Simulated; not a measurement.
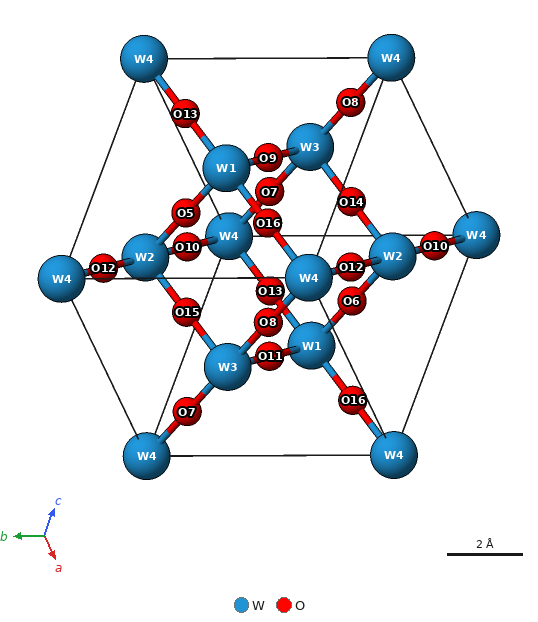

The structure as given in the input (ball-and-stick view of the cell of the calculation, seen at an oblique angle; atoms are numbered from 1 in the order of the input). Near neighbours in the crystal (not all of them lie inside the picture): W has 6 O at 1.91 Å; O has 2 W at 1.91 Å.

# WO$_{3}$: one change and its effect

System: WO$_{3}$ (Pm-3m, 16 atoms in the cell).
Method of run 1: DFT, PBE, plane waves, PAW, Ueff = 3 eV on W d, no spin polarisation.

The structure derives from a Materials Project entry. Text and figures count atoms from 1; the logs count them from 0 in places.

**Input, run 1**
```yaml
crystal:
  lattice:
    - [-3.8261309343, 3.8261309343, 3.8261309343]
    - [3.8261309343, -3.8261309343, 3.8261309343]
    - [3.8261309343, 3.8261309343, -3.8261309343]
  atoms:
    - { symbol: W, position: [0.0, 0.5, 0.5] }
    - { symbol: W, position: [0.5, 0.0, 0.5] }
    - { symbol: W, position: [0.5, 0.5, 0.0] }
    - { symbol: W, position: [0.0, 0.0, 0.0] }
    - { symbol: O, position: [0.25, 0.75, 0.5] }
    - { symbol: O, position: [0.75, 0.25, 0.5] }
    - { symbol: O, position: [0.75, 0.75, 0.0] }
    - { symbol: O, position: [0.25, 0.25, 0.0] }
    - { symbol: O, position: [0.25, 0.5, 0.75] }
    - { symbol: O, position: [0.75, 0.0, 0.75] }
    - { symbol: O, position: [0.75, 0.5, 0.25] }
    - { symbol: O, position: [0.25, 0.0, 0.25] }
    - { symbol: O, position: [0.0, 0.75, 0.75] }
    - { symbol: O, position: [0.5, 0.25, 0.75] }
    - { symbol: O, position: [0.5, 0.75, 0.25] }
    - { symbol: O, position: [0.0, 0.25, 0.25] }
basis:
  ecutwfc: 420
  xc_grid: 2
kpoints:
  mp_grid: { grid: [4, 4, 4], shift: [0.5, 0.5, 0.5] }
hamiltonian:
  xc: pbe
  hubbard: { sites: [{ species: W, l: d, u_eff: 3.0 }], double_counting: fll }
scf:
  occupations: { method: gaussian, width: 0.01 }
output:
  forces: true
  eigenvalues: true
  stress: true
```

Command:
```bash
dft run input.yaml --threads 4 --pin off --max-ram 10240MiB --backend cpu --events-out ev --progress --plain --runs-dir out
```

Hardware: 4 threads of Intel Xeon @ 2.70GHz, 189 GiB of memory available, shared host.

**Output, shortened to warnings, some set-up lines, iterations and results (run 1)**
```
Basis set: ecut = 420 eV, 4321 PW (Γ), exchange–correlation on 90×90×90 points (8 copies of the dense FFT grid, shifted against one another)
Symmetry: 192 space group operations
k-points: 6 of 64
Initial density: superposition of atomic densities (chi_scale 0.1, normalization cell, long waves of neutral atoms under a Hubbard term (reshape's long-wave potential 0.00 eV rms, cloud 2.28 Å wide))
[...]
SCF iter   1: F=—  HF=-48348.784583 eV  |F-HF|=—  |Δ(HF+E_count)|=         —  Δρ=1.36e-1  dr2=4.27e1  ethr=3.10e-3  ⟨swp⟩=5.8  Hψ=1765  notcnv=0  defer=22
SCF iter   2: F=—  HF=-48339.666206 eV  |F-HF|=—  |Δ(HF+E_count)|=    9.12e0  Δρ=5.56e-2  dr2=3.34e0  ethr=3.10e-3  ⟨swp⟩=3.0  Hψ=1172  notcnv=0  defer=47
SCF iter   3: F=—  HF=-48339.199367 eV  |F-HF|=—  |Δ(HF+E_count)|=   4.67e-1  Δρ=2.37e-2  dr2=6.30e-1  ethr=2.61e-3  ⟨swp⟩=2.0  Hψ=775  notcnv=0  defer=47
SCF iter   4: F=—  HF=-48339.214660 eV  |F-HF|=—  |Δ(HF+E_count)|=   1.53e-2  Δρ=4.23e-3  dr2=7.04e-2  ethr=4.92e-4  ⟨swp⟩=2.0  Hψ=698  notcnv=0  defer=47
SCF iter   5: F=—  HF=-48339.213184 eV  |F-HF|=—  |Δ(HF+E_count)|=   1.48e-3  Δρ=1.51e-3  dr2=1.09e-2  ethr=5.50e-5  ⟨swp⟩=2.0  Hψ=698  notcnv=0  defer=47
SCF iter   6: F=—  HF=-48339.221312 eV  |F-HF|=—  |Δ(HF+E_count)|=   8.13e-3  Δρ=1.17e-3  dr2=4.33e-3  ethr=8.51e-6  ⟨swp⟩=3.0  Hψ=806  notcnv=0  defer=47
SCF iter   7: F=—  HF=-48339.220818 eV  |F-HF|=—  |Δ(HF+E_count)|=   4.94e-4  Δρ=3.27e-4  dr2=3.56e-4  ethr=3.38e-6  ⟨swp⟩=2.0  Hψ=698  notcnv=0  defer=47
SCF iter   8: F=—  HF=-48339.220774 eV  |F-HF|=—  |Δ(HF+E_count)|=   4.41e-5  Δρ=3.71e-5  dr2=4.42e-6  ethr=2.78e-7  ⟨swp⟩=2.8  Hψ=842  notcnv=0  defer=47
SCF iter   9: F=—  HF=-48339.220457 eV  |F-HF|=—  |Δ(HF+E_count)|=   3.17e-4  Δρ=3.04e-6  dr2=2.00e-8  ethr=7.81e-11  ⟨swp⟩=11.5  Hψ=2668  notcnv=0
SCF iter  10: F=-48339.220457 eV  HF=-48339.220457 eV  |F-HF|=9.68e-10  |Δ(HF+E_count)|=   3.83e-8  Δρ=5.54e-7  dr2=5.07e-10  ethr=1.56e-11  ⟨swp⟩=2.8  Hψ=1592  notcnv=0
SCF 1 converged in 10 iterations: F = -48339.220457 eV  dr2 = 5.07e-10
SCF converged after 10 iterations
Free energy (F): -48339.220457 eV
Harris-Foulkes:  -48339.220457 eV  (|F-HF|=9.68e-10)
Internal energy: -48339.220457 eV  (E = F + TS)
E sigma→0 (E₀):  -48339.220457 eV
Fermi energy:    6.382861 eV
--- Per-component energies (eV) ---
  E_band       = -1423.567194
  E_kinetic    = 3874.315654
  E_local      = -10930.296865  (includes V_loc(G=0)·N_el)
  E_nonlocal   = 561.219375
  E_hartree    = 4025.636083
  E_xc         = -1939.692641
  E_vxc        = -2066.007268  (∫ρ·V_xc dr)
  E_hubbard    = 13.756964  (on-site DFT+U / exact-exchange correction)
  E_vhub       = 6.074187  (the Hubbard potential's part of the band-sum identity)
  E_paw        = -36140.849160  (= ΣΔE_a)
  E_vpaw       = -920.174543  (= ΣTr[D̂ρ^β])
  E_aug_tail   = 0.029555  (compensation charges beyond the density's cutoff)
  E_ewald      = -7803.339422
  E_smearing   = -0.000000  (= −TS)
  E_closure    = 0.000000  (closes the sum)
  Σ components = -48339.220457   (vs F -48339.220457, Δ=0.00e0)
--- Forces (eV/Å), atoms counted from 1 ---
  atom   1  W      0.00000000     0.00000000     0.00000000
  atom   2  W      0.00000000    -0.00000000    -0.00000000
  atom   3  W      0.00000000     0.00000000     0.00000000
  atom   4  W      0.00000000    -0.00000000     0.00000000
  atom   5  O      0.00000000    -0.00000000    -0.00000000
  atom   6  O      0.00000000     0.00000000     0.00000000
  atom   7  O     -0.00000000    -0.00000000     0.00000000
  atom   8  O      0.00000000    -0.00000000    -0.00000000
  atom   9  O      0.00000000    -0.00000000    -0.00000000
  atom  10  O      0.00000000    -0.00000000    -0.00000000
  atom  11  O      0.00000000     0.00000000     0.00000000
  atom  12  O      0.00000000     0.00000000     0.00000000
  atom  13  O     -0.00000000     0.00000000     0.00000000
  atom  14  O      0.00000000    -0.00000000     0.00000000
  atom  15  O     -0.00000000     0.00000000    -0.00000000
  atom  16  O      0.00000000    -0.00000000     0.00000000
  max |Σ_I F_I| component: 1.64e-26 eV/Å
--- Stress (GPa, compression-positive) ---
        0.094721      -0.000000       0.000000
       -0.000000       0.094721      -0.000000
        0.000000       0.000000       0.094721
  P = ⅓ Tr σ = 0.0947 GPa (0.947 kbar)
Occupation matrices written to [file]
```

Run 2 used a changed input.

**The two runs side by side**

| quantity | run 1 | run 2 |
| --- | --- | --- |
| outcome | converged | converged |
| free energy per atom (eV) | −3021.2013 | −3022.0660 |
| gap on the mesh (eV) | 0.82 | 0.64 |
| pressure (GPa) | 0.09 | 0.00 |
| largest force (eV/Å) | 0.000 | 0.000 |
| SCF iterations | 10 | 7 |
| irreducible k-points | 6 | 6 |
| plane waves at Γ | 4321 | 4321 |
| wall time (shared host) | 4.3 s | 2.5 s |

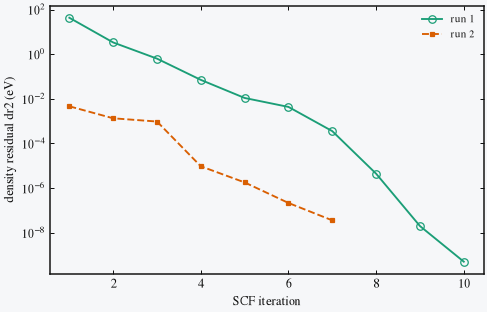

Convergence of the two runs: density residual dr2 against the SCF iteration. Run 1 takes 10 iterations in all, and run 2 takes 7.

Which change of the input explains these differences?

The change (lines with − go, lines with + come):
```diff
-  hubbard: { sites: [{ species: W, l: d, u_eff: 3.0 }], double_counting: fll }
```

The total energies belong to different models, so their difference says nothing on which is more stable or more accurate. The gap on the mesh goes from 0.82 to 0.64 eV. U penalises partly filled orbitals: filled states of the shell move down and empty ones up, so the larger U gives the wider gap. The SCF takes 7 iterations against 10. On the same kind of shared host run 2 took about 0.59 times as long. The two runs start from different initial densities, which also moves the count.

**Output, shortened to warnings, some set-up lines, iterations and results (run 2)**
```
Basis set: ecut = 420 eV, 4321 PW (Γ), exchange–correlation on 90×90×90 points (8 copies of the dense FFT grid, shifted against one another)
Symmetry: 192 space group operations
k-points: 6 of 64
Initial density: superposition of atomic densities (neutral atoms: chi_scale 0, normalization atom), corrected by the library's trained network
[...]
SCF iter   1: F=—  HF=-48353.056583 eV  |F-HF|=—  |Δ(HF+E_count)|=         —  Δρ=3.22e-3  dr2=4.62e-3  ethr=1.77e-3  ⟨swp⟩=6.0  Hψ=1799  notcnv=0  defer=26
SCF iter   2: F=—  HF=-48353.056150 eV  |F-HF|=—  |Δ(HF+E_count)|=   4.32e-4  Δρ=1.72e-3  dr2=1.34e-3  ethr=3.61e-6  ⟨swp⟩=2.2  Hψ=982  notcnv=0  defer=47
SCF iter   3: F=—  HF=-48353.056041 eV  |F-HF|=—  |Δ(HF+E_count)|=   1.09e-4  Δρ=7.09e-4  dr2=9.59e-4  ethr=1.04e-6  ⟨swp⟩=2.0  Hψ=770  notcnv=0  defer=11
SCF iter   4: F=—  HF=-48353.055860 eV  |F-HF|=—  |Δ(HF+E_count)|=   1.81e-4  Δρ=9.58e-5  dr2=9.49e-6  ethr=7.49e-7  ⟨swp⟩=2.0  Hψ=609  notcnv=0  defer=11
SCF iter   5: F=—  HF=-48353.055576 eV  |F-HF|=—  |Δ(HF+E_count)|=   2.84e-4  Δρ=3.30e-5  dr2=1.80e-6  ethr=7.41e-9  ⟨swp⟩=2.0  Hψ=721  notcnv=0  defer=11
SCF iter   6: F=—  HF=-48353.055577 eV  |F-HF|=—  |Δ(HF+E_count)|=   1.10e-6  Δρ=1.02e-5  dr2=2.16e-7  ethr=1.40e-9  ⟨swp⟩=2.0  Hψ=721  notcnv=0  defer=11
SCF iter   7: F=-48353.055577 eV  HF=-48353.055577 eV  |F-HF|=2.21e-8  |Δ(HF+E_count)|=   1.45e-8  Δρ=4.69e-6  dr2=3.59e-8  ethr=7.81e-11  ⟨swp⟩=8.3  Hψ=1627  notcnv=0
SCF 1 converged in 7 iterations: F = -48353.055577 eV  dr2 = 3.59e-8
SCF converged after 7 iterations
Free energy (F): -48353.055577 eV
Harris-Foulkes:  -48353.055577 eV  (|F-HF|=2.21e-8)
Internal energy: -48353.055577 eV  (E = F + TS)
E sigma→0 (E₀):  -48353.055577 eV
Fermi energy:    6.187037 eV
--- Per-component energies (eV) ---
  E_band       = -1424.113356
  E_kinetic    = 3874.815264
  E_local      = -10938.140486  (includes V_loc(G=0)·N_el)
  E_nonlocal   = 562.890638
  E_hartree    = 4031.305532
  E_xc         = -1939.527026
  E_vxc        = -2065.819567  (∫ρ·V_xc dr)
  E_paw        = -36141.089531  (= ΣΔE_a)
  E_vpaw       = -920.520302  (= ΣTr[D̂ρ^β])
  E_aug_tail   = 0.029455  (compensation charges beyond the density's cutoff)
  E_ewald      = -7803.339422
  E_smearing   = -0.000000  (= −TS)
  E_closure    = 0.000000  (closes the sum)
  Σ components = -48353.055577   (vs F -48353.055577, Δ=0.00e0)
--- Forces (eV/Å), atoms counted from 1 ---
  atom   1  W      0.00000000    -0.00000000     0.00000000
  atom   2  W      0.00000000    -0.00000000    -0.00000000
  atom   3  W      0.00000000    -0.00000000    -0.00000000
  atom   4  W      0.00000000    -0.00000000     0.00000000
  atom   5  O      0.00000000    -0.00000000     0.00000000
  atom   6  O      0.00000000    -0.00000000    -0.00000000
  atom   7  O      0.00000000    -0.00000000    -0.00000000
  atom   8  O      0.00000000    -0.00000000    -0.00000000
  atom   9  O      0.00000000    -0.00000000     0.00000000
  atom  10  O      0.00000000     0.00000000     0.00000000
  atom  11  O     -0.00000000    -0.00000000     0.00000000
  atom  12  O      0.00000000    -0.00000000    -0.00000000
  atom  13  O      0.00000000     0.00000000     0.00000000
  atom  14  O     -0.00000000     0.00000000     0.00000000
  atom  15  O     -0.00000000     0.00000000    -0.00000000
  atom  16  O     -0.00000000     0.00000000     0.00000000
  max |Σ_I F_I| component: 3.53e-25 eV/Å
--- Stress (GPa, compression-positive) ---
        0.002545       0.000000       0.000000
        0.000000       0.002545       0.000000
        0.000000       0.000000       0.002545
  P = ⅓ Tr σ = 0.0025 GPa (0.025 kbar)
```

For both runs: Spin–orbit coupling is left out, which matters for W.
